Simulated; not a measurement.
**Run report: GeSe, geometry relaxation (part 3 of 3)**

GeSe (slab, 16 atoms in the cell); DFT PBEsol, scalar-relativistic, plane waves, PAW, no spin polarisation; cutoff 420 eV, 9×8×1 k-mesh, Gaussian smearing of 0.05 eV. The structure derives from an entry of the Crystallography Open Database. It belongs to a series of runs on one base structure; here: (1 0 0) slab, atoms relaxed.

Geometry of the input (Å; fractional positions):
```
3.8544  0.0000  0.0000
0.0000  4.2673  0.0000
0.0000  0.0000  33.8678
Ge 0.7500  0.6069  0.2214
Se 0.2500  0.0062  0.2293
Se 0.7500  0.5062  0.2963
Ge 0.2500  0.1069  0.3041
Ge 0.7500  0.8931  0.3796
Se 0.2500  0.4938  0.3875
Se 0.7500  0.9938  0.4544
Ge 0.2500  0.3931  0.4623
Ge 0.7500  0.6069  0.5377
Se 0.2500  0.0062  0.5456
Se 0.7500  0.5062  0.6125
Ge 0.2500  0.1069  0.6204
Ge 0.7500  0.8931  0.6959
Se 0.2500  0.4938  0.7037
Se 0.7500  0.9938  0.7707
Ge 0.2500  0.3931  0.7786
```

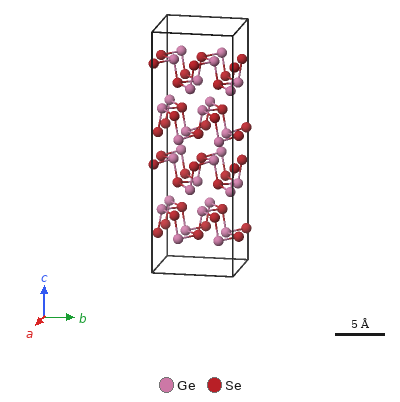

Figure 1. The geometry at step 3 of the log (ball-and-stick view of the 2 × 2 repeat of the cell, with the vacuum cut short, seen slightly off an axis).

### Output, continued
```
  k-point 2: bands = ["-43.6695", "-43.6694", "-43.6682", "-43.6681", "-43.6478", "-43.6477", "-43.6441", "-43.6440", "-43.6373", "-43.6372", "-43.6007", "-43.6005", "-43.5991", "-43.5989", "-43.5863", "-43.5862", "-43.5846", "-43.5845", "-43.5703", "-43.5699", "-43.5680", "-43.5676", "-43.5582", "-43.5580", "-43.5530", "-43.5529", "-43.5516", "-43.5515", "-43.5407", "-43.5406", "-43.5345", "-43.5342", "-43.5329", "-43.5326", "-43.5015", "-43.5012", "-43.4967", "-43.4965", "-43.4870", "-43.4867", "-20.5228", "-20.5226", "-20.5223", "-20.5222", "-20.4937", "-20.4936", "-20.4881", "-20.4867", "-20.4856", "-20.4842", "-20.4839", "-20.4837", "-20.4799", "-20.4798", "-20.4788", "-20.4788", "-20.4728", "-20.4727", "-20.4589", "-20.4582", "-20.4575", "-20.4515", "-20.4514", "-20.4403", "-20.4398", "-20.4386", "-20.4367", "-20.4361", "-20.4315", "-20.4314", "-20.4284", "-20.4281", "-20.4278", "-20.4275", "-20.4032", "-20.4030", "-20.3915", "-20.3913", "-20.3828", "-20.3826", "-10.2786", "-10.1853", "-10.0353", "-9.8904", "-9.1034", "-8.9394", "-8.7679", "-8.6256", "-4.7590", "-4.5028", "-4.1778", "-3.7839", "-3.2095", "-2.9632", "-2.6869", "-2.4059", "-0.9793", "-0.3532", "0.3994", "0.9007", "0.9904", "1.0198", "1.1066", "1.1936", "1.3524", "1.4626", "1.5630", "1.6966", "2.0808", "2.2951", "2.4885", "2.6040", "2.6224", "2.6529", "2.8997", "3.1346", "3.2741", "3.4673", "3.6495", "3.7260", "5.0867", "5.6699", "5.8417", "6.0766", "6.2079", "6.2714", "6.4190", "6.6238", "6.7302", "6.7685", "6.8858", "7.1686", "7.2821", "7.3176", "7.4083", "7.7531", "8.1188", "8.1327", "8.4343", "8.4449", "8.7473", "8.7669", "9.0068", "9.1502"]
  k-point 24: bands = ["-43.6697", "-43.6696", "-43.6678", "-43.6677", "-43.6478", "-43.6477", "-43.6442", "-43.6441", "-43.6372", "-43.6371", "-43.6007", "-43.6007", "-43.5986", "-43.5986", "-43.5864", "-43.5863", "-43.5842", "-43.5841", "-43.5701", "-43.5700", "-43.5679", "-43.5679", "-43.5580", "-43.5579", "-43.5529", "-43.5528", "-43.5517", "-43.5516", "-43.5406", "-43.5405", "-43.5346", "-43.5343", "-43.5325", "-43.5322", "-43.5015", "-43.5012", "-43.4968", "-43.4966", "-43.4868", "-43.4865", "-20.5298", "-20.5296", "-20.5150", "-20.5149", "-20.4929", "-20.4923", "-20.4921", "-20.4920", "-20.4868", "-20.4867", "-20.4860", "-20.4859", "-20.4788", "-20.4784", "-20.4731", "-20.4730", "-20.4714", "-20.4713", "-20.4602", "-20.4594", "-20.4517", "-20.4509", "-20.4485", "-20.4472", "-20.4431", "-20.4430", "-20.4343", "-20.4341", "-20.4336", "-20.4327", "-20.4290", "-20.4290", "-20.4209", "-20.4207", "-20.4013", "-20.4010", "-20.3944", "-20.3941", "-20.3809", "-20.3807", "-8.9038", "-8.9034", "-8.8214", "-8.7382", "-8.7337", "-8.7183", "-8.6720", "-8.6718", "-4.0692", "-4.0467", "-4.0266", "-3.7923", "-3.7707", "-3.7420", "-3.6773", "-3.6701", "-1.3995", "-1.3903", "-1.2147", "-1.1645", "-0.9833", "-0.9723", "-0.9059", "-0.8827", "-0.1277", "-0.0816", "-0.0650", "0.0057", "0.2386", "0.2448", "0.5653", "0.5931", "1.7698", "1.8441", "2.1467", "2.2485", "2.4694", "2.5423", "2.5730", "2.5916", "6.6088", "6.6299", "6.7160", "6.8472", "7.0757", "7.1304", "7.4405", "7.4835", "8.9652", "9.0050", "9.1455", "9.1900", "9.2251", "9.2881", "9.2948", "9.3255", "9.7031", "9.7371", "10.1236", "10.2383", "10.6312", "10.7513", "10.9279", "10.9282"]
--- Relaxed structure (5 steps of the walk, 5 accepted, 0 SCFs on fresh bases) ---
  F+E_penalty+E_count = -77425.01866080 eV   max|allowed force component| = 1.005e-2 eV/Å
  atoms:
    - { symbol: Ge, position: [0.7499999999999999, 0.5949179180156065, 0.22456142554056846] }
    - { symbol: Se, position: [0.24999999999999997, 0.004325025279465578, 0.22699162359576652] }
    - { symbol: Se, position: [0.7499999999999999, 0.5066223370440277, 0.2978824382108597] }
    - { symbol: Ge, position: [0.24999999999999997, 0.09915120696697945, 0.30142393748044377] }
    - { symbol: Ge, position: [0.7499999999999999, 0.8942680121685478, 0.3799793303449506] }
    - { symbol: Se, position: [0.24999999999999997, 0.4950172552585354, 0.38767407345706206] }
    - { symbol: Se, position: [0.7499999999999999, 0.9956413457651608, 0.454538802991179] }
    - { symbol: Ge, position: [0.24999999999999997, 0.39557931677567953, 0.4623511014109184] }
    - { symbol: Ge, position: [0.7499999999999999, 0.6044414088993764, 0.5376491480792569] }
    - { symbol: Se, position: [0.24999999999999997, 0.004370518088555971, 0.5454619773182129] }
    - { symbol: Se, position: [0.7499999999999999, 0.5049657503783123, 0.6123269925687945] }
    - { symbol: Ge, position: [0.24999999999999997, 0.10570508806258605, 0.6200206508613106] }
    - { symbol: Ge, position: [0.7499999999999999, 0.900840949600553, 0.698575392493392] }
    - { symbol: Se, position: [0.24999999999999997, 0.4933733276512129, 0.7021171431298041] }
    - { symbol: Se, position: [0.7499999999999999, 0.9956865566589492, 0.7730079952221047] }
    - { symbol: Ge, position: [0.24999999999999997, 0.4050939833864514, 0.775437967295375] }
```

### Trajectory as extended XYZ (Å, eV, eV/Å), 5 frames, from step=1 to step=5
```
16
Lattice="3.8544 0.0000 0.0000 0.0000 4.2673 0.0000 0.0000 0.0000 33.8678" Properties=species:S:1:pos:R:3:forces:R:3 step=1 energy=-77424.97209
Ge    2.8908    2.5900    7.5000    0.0000  -0.0620   0.3417
Se    0.9636    0.0264    7.7672    0.0000   0.0412  -0.0865
Se    2.8908    2.1601   10.0334    0.0000   0.0363  -0.1539
Ge    0.9636    0.4563   10.3005    0.0000  -0.0262  -0.0792
Ge    2.8908    3.8110   12.8557    0.0000  -0.0084  -0.0055
Se    0.9636    2.1072   13.1229    0.0000   0.0198   0.0016
Se    2.8908    4.2409   15.3891    0.0000   0.0040  -0.0035
Ge    0.9636    1.6773   15.6563    0.0000  -0.0054  -0.0011
Ge    2.8908    2.5900   18.2115    0.0000   0.0054   0.0007
Se    0.9636    0.0264   18.4786    0.0000  -0.0039   0.0039
Se    2.8908    2.1601   20.7449    0.0000  -0.0199  -0.0011
Ge    0.9636    0.4563   21.0120    0.0000   0.0084   0.0051
Ge    2.8908    3.8110   23.5672    0.0000   0.0262   0.0789
Se    0.9636    2.1072   23.8344    0.0000  -0.0364   0.1541
Se    2.8908    4.2409   26.1006    0.0000  -0.0412   0.0867
Ge    0.9636    1.6773   26.3678    0.0000   0.0620  -0.3418
16
Lattice="3.8544 0.0000 0.0000 0.0000 4.2673 0.0000 0.0000 0.0000 33.8678" Properties=species:S:1:pos:R:3:forces:R:3 step=2 energy=-77425.00475
Ge    2.8908    2.5622    7.6300    0.0000  -0.0661  -0.0263
Se    0.9636    0.0210    7.7637    0.0000   0.0070   0.0218
Se    2.8908    2.1318   10.1089    0.0000   0.1019   0.0233
Ge    0.9636    0.4176   10.2980    0.0000  -0.0218  -0.0965
Ge    2.8908    3.8317   12.8451    0.0000  -0.0188   0.0516
Se    0.9636    2.1315   13.1160    0.0000  -0.0232   0.0589
Se    2.8908    4.2566   15.3791    0.0000  -0.0027  -0.0061
Ge    0.9636    1.6919   15.6480    0.0000   0.0084   0.0072
Ge    2.8908    2.5754   18.2197    0.0000  -0.0083  -0.0065
Se    0.9636    0.0107   18.4887    0.0000   0.0026   0.0055
Se    2.8908    2.1359   20.7518    0.0000   0.0232  -0.0594
Ge    0.9636    0.4357   21.0226    0.0000   0.0187  -0.0509
Ge    2.8908    3.8498   23.5698    0.0000   0.0217   0.0970
Se    0.9636    2.1356   23.7590    0.0000  -0.1019  -0.0238
Se    2.8908    4.2463   26.1042    0.0000  -0.0070  -0.0222
Ge    0.9636    1.7051   26.2378    0.0000   0.0662   0.0266
16
Lattice="3.8544 0.0000 0.0000 0.0000 4.2673 0.0000 0.0000 0.0000 33.8678" Properties=species:S:1:pos:R:3:forces:R:3 step=3 energy=-77425.00739
Ge    2.8908    2.5553    7.6261    0.0000  -0.0278  -0.1195
Se    0.9636    0.0255    7.7075    0.0000   0.0309   0.0322
Se    2.8908    2.1639   10.0924    0.0000   0.0457   0.1534
Ge    0.9636    0.4380   10.2342    0.0000  -0.0543  -0.0247
Ge    2.8908    3.8026   12.9032    0.0000   0.0147  -0.0018
Se    0.9636    2.1039   13.1788    0.0000  -0.0058  -0.0750
Se    2.8908    4.2385   15.4335    0.0000   0.0228  -0.0898
Ge    0.9636    1.6728   15.7083    0.0000  -0.0074  -0.0203
Ge    2.8908    2.5945   18.1595    0.0000   0.0075   0.0208
Se    0.9636    0.0288   18.4344    0.0000  -0.0229   0.0894
Se    2.8908    2.1634   20.6891    0.0000   0.0059   0.0745
Ge    0.9636    0.4647   20.9646    0.0000  -0.0147   0.0022
Ge    2.8908    3.8294   23.6335    0.0000   0.0542   0.0251
Se    0.9636    2.1034   23.7753    0.0000  -0.0455  -0.1536
Se    2.8908    4.2418   26.1602    0.0000  -0.0310  -0.0325
Ge    0.9636    1.7121   26.2417    0.0000   0.0278   0.1197
16
Lattice="3.8544 0.0000 0.0000 0.0000 4.2673 0.0000 0.0000 0.0000 33.8678" Properties=species:S:1:pos:R:3:forces:R:3 step=4 energy=-77425.01757
Ge    2.8908    2.5450    7.6148    0.0000   0.0090  -0.0080
Se    0.9636    0.0292    7.6990    0.0000  -0.0271  -0.0429
Se    2.8908    2.1602   10.0961    0.0000  -0.0096   0.0110
Ge    0.9636    0.4134   10.2129    0.0000   0.0292   0.0315
Ge    2.8908    3.8243   12.8814    0.0000  -0.0204  -0.0117
Se    0.9636    2.1141   13.1344    0.0000   0.0117  -0.0067
Se    2.8908    4.2469   15.4035    0.0000   0.0098  -0.0059
Ge    0.9636    1.6877   15.6615    0.0000  -0.0015   0.0030
Ge    2.8908    2.5795   18.2062    0.0000   0.0017  -0.0035
Se    0.9636    0.0203   18.4642    0.0000  -0.0096   0.0064
Se    2.8908    2.1533   20.7333    0.0000  -0.0119   0.0074
Ge    0.9636    0.4431   20.9863    0.0000   0.0201   0.0112
Ge    2.8908    3.8540   23.6550    0.0000  -0.0293  -0.0319
Se    0.9636    2.1072   23.7717    0.0000   0.0095  -0.0109
Se    2.8908    4.2381   26.1688    0.0000   0.0274   0.0433
Ge    0.9636    1.7223   26.2531    0.0000  -0.0090   0.0078
16
Lattice="3.8544 0.0000 0.0000 0.0000 4.2673 0.0000 0.0000 0.0000 33.8678" Properties=species:S:1:pos:R:3:forces:R:3 step=5 energy=-77425.01866
Ge    2.8908    2.5387    7.6054    0.0000   0.0065  -0.0066
Se    0.9636    0.0185    7.6877    0.0000   0.0035  -0.0089
Se    2.8908    2.1619   10.0886    0.0000  -0.0015   0.0044
Ge    0.9636    0.4231   10.2086    0.0000  -0.0100   0.0067
Ge    2.8908    3.8161   12.8691    0.0000   0.0081   0.0004
Se    0.9636    2.1124   13.1297    0.0000  -0.0035  -0.0014
Se    2.8908    4.2487   15.3942    0.0000   0.0016   0.0006
Ge    0.9636    1.6881   15.6588    0.0000  -0.0081  -0.0005
Ge    2.8908    2.5794   18.2090    0.0000   0.0078   0.0006
Se    0.9636    0.0186   18.4736    0.0000  -0.0016  -0.0007
Se    2.8908    2.1549   20.7382    0.0000   0.0035   0.0013
Ge    0.9636    0.4511   20.9987    0.0000  -0.0078  -0.0003
Ge    2.8908    3.8442   23.6592    0.0000   0.0101  -0.0066
Se    0.9636    2.1054   23.7791    0.0000   0.0016  -0.0044
Se    2.8908    4.2489   26.1801    0.0000  -0.0036   0.0088
Ge    0.9636    1.7287   26.2624    0.0000  -0.0066   0.0067
```

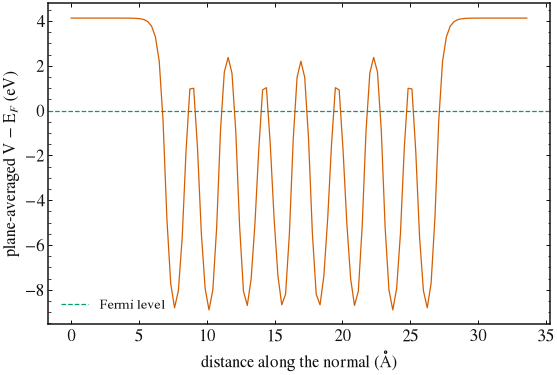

Figure 2. Plane average of the electrostatic potential energy of an electron across the cell, from the Fermi level. The vacuum level lies 4.13 eV above the Fermi level.

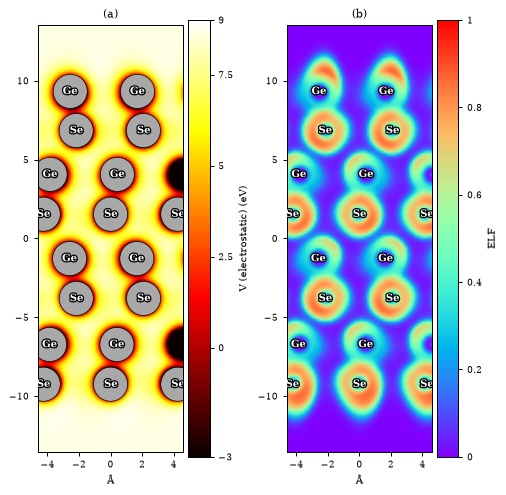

Figure 3. (a) electrostatic potential energy of an electron; (b) ELF on the (100) plane of the calculation cell, a cut from vacuum to vacuum. Grey discs, where drawn, cover atomic cores. Ge–Se (2.51 Å): the ELF is about 0.70 at the midpoint. Ge–Se (2.55 Å): the ELF is about 0.70 at the midpoint. The fields are those of the smooth PAW valence density.

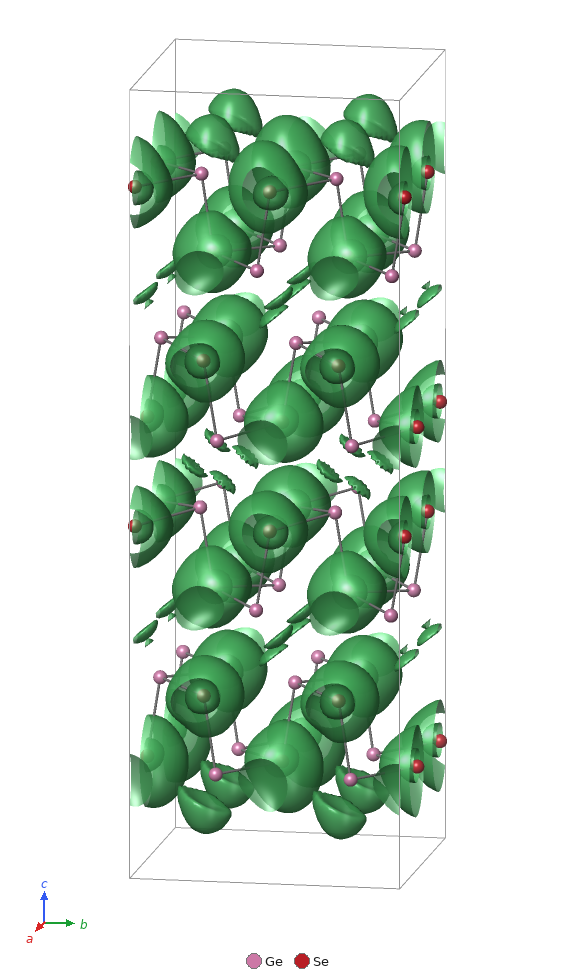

Figure 4. Isosurface of the ELF at 0.65 (green), seen slightly off an axis. Only the valence region is drawn (cores and ρ < 0.01 e/Å³ removed). Sticks mark near contacts. Profiles from the grid: Ge–Se (2.51 Å): the ELF is about 0.70 at the midpoint. Ge–Se (2.55 Å): the ELF is about 0.70 at the midpoint.

### Summary

```json
{"quantity": "outcome", "value": "converged"}
{"quantity": "electrons treated", "value": "240"}
{"quantity": "free energy", "value": "−77425.0187 eV"}
{"quantity": "vacuum level above the Fermi level, top face", "value": "4.13 eV"}
{"quantity": "vacuum level above the Fermi level, bottom face", "value": "4.13 eV"}
{"quantity": "Fermi energy", "value": "4.531 eV"}
{"quantity": "gap on the k-point mesh", "value": "0.66 eV"}
{"quantity": "final volume", "value": "557.05 Å³"}
{"quantity": "vacuum level above the Fermi level (upper face)", "value": "4.13 eV"}
{"quantity": "largest force (length of the vector) at the end", "value": "0.012 eV/Å"}
{"quantity": "wall time", "value": "16 min (CPU time 32 min)"}
{"quantity": "peak memory", "value": "2.1 GiB"}
```

Hardware used: 2 threads of Arm Neoverse V2. The host was shared with other jobs. The program was a development build.
